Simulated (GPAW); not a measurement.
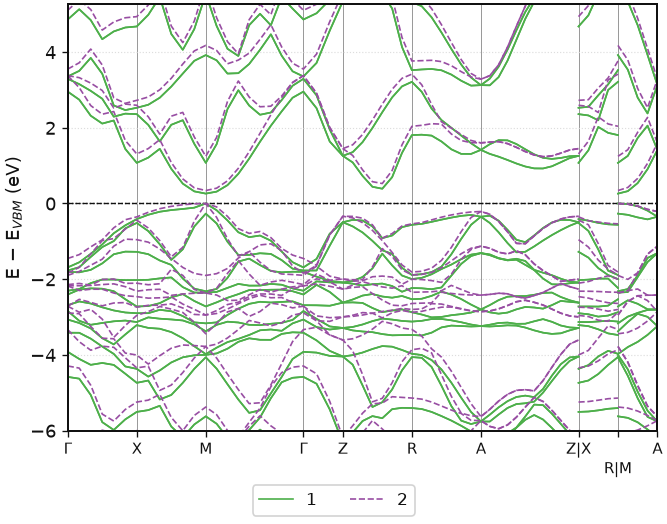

Band structures of PtS, space group P4_2/mmc (No. 131), 4 atoms in the cell (a = 3.494 Å, c = 6.116 Å (tetragonal axes)), by two methods on the same cell. Each is counted from its own valence-band top.

### Which curve is which? The methods: PBEsol+SOC, PBEsol.

1 is PBEsol+SOC; 2 is PBEsol. PBEsol+SOC gives a gap of 0.26 eV along the path and PBEsol gives a gap of 0.34 eV along the path. Spin-orbit coupling splits levels that are degenerate without it.

Settings. PBEsol+SOC: PAW data sets generated in the run's folder for this functional, spin-orbit coupling, no magnetisation, 8×8×5 k mesh, 600 eV cutoff, Fermi-Dirac smearing of 0.05 eV (GPAW 26.7.0). PBEsol: PAW data sets generated in the run's folder for this functional, no spin polarisation, no spin-orbit coupling, 8×8×5 k mesh, 600 eV cutoff, Fermi-Dirac smearing of 0.05 eV (GPAW 26.7.0).

LDA, GGA and most meta-GGA functionals understate gaps. The cell comes from a database of computed structures, and whether it is the stable form of this composition wasn't checked. PBEsol+SOC: spin-orbit coupling was added after a scalar SCF, so levels and gaps hold it while energy, forces, pressure and moments don't. PBEsol+SOC: this program's spin-orbit splittings come out too wide for heavy elements.

Of two timed runs behind this (PBEsol band structure; inputs of 4 atoms), the shorter needed 5.8 min of wall time and the longer 6.6 min, on one thread of Intel Xeon at 2.5 GHz (Skylake/Cascade Lake). The hosts were shared with other jobs.
